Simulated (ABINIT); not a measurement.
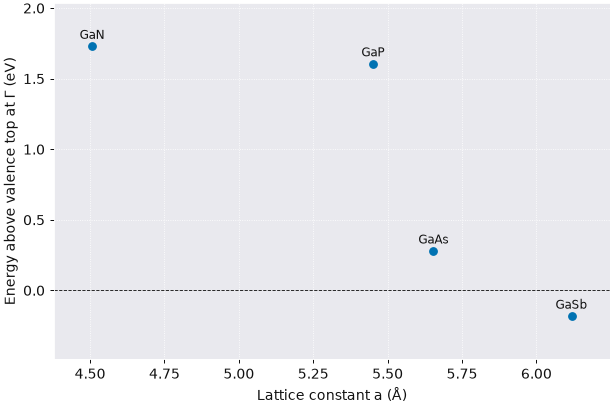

Lowest conduction level at Γ, counted from the valence-band top at Γ, for four zincblende crystals against the lattice constant, each in its database cell. A negative value at Γ means that the s-like level, then filled, lies under the p-like triplet: the bands are inverted and there is no gap. All by ABINIT with LDA, without spin-orbit coupling, no moments; potentials: JTH PAW LDA v2.0.

**How does the value at Γ change from N to Sb?**

GaN 1.73, GaP 1.61, GaAs 0.28 and GaSb −0.18 eV: it falls at each step to the heavier element.

```
compound  a (Å)    k mesh  Γ (eV)  smallest gap found (eV)
     GaN  4.507  13×13×13    1.73                     1.73
     GaP  5.451  10×10×10    1.61                     1.45
    GaAs  5.654  10×10×10    0.28                     0.28
    GaSb  6.118  10×10×10   −0.18                     none
```

Spin-orbit coupling is left out, which matters for Sb and As. LDA, GGA and most meta-GGA functionals understate gaps. The usual form of GaN is wurtzite. GaP: measured GaP has its conduction bottom near X; the order of its valleys hangs on the functional and the volume. Measured GaSb has a positive gap at its own volume; this functional understates it. The cells aren't all at rest for this functional, so they lie at different pressures. In GaP the smallest gap lies off the points plotted.

Time and hardware: 4 timed runs behind this (LDA single point; inputs of 2 atoms) took 22 to 35 s of wall time each, on one thread of Arm Neoverse V1 or Arm Neoverse V2. Launch command: `abinit run.abi > log 2>&1`. The hosts were shared with other jobs, which can slow a run.
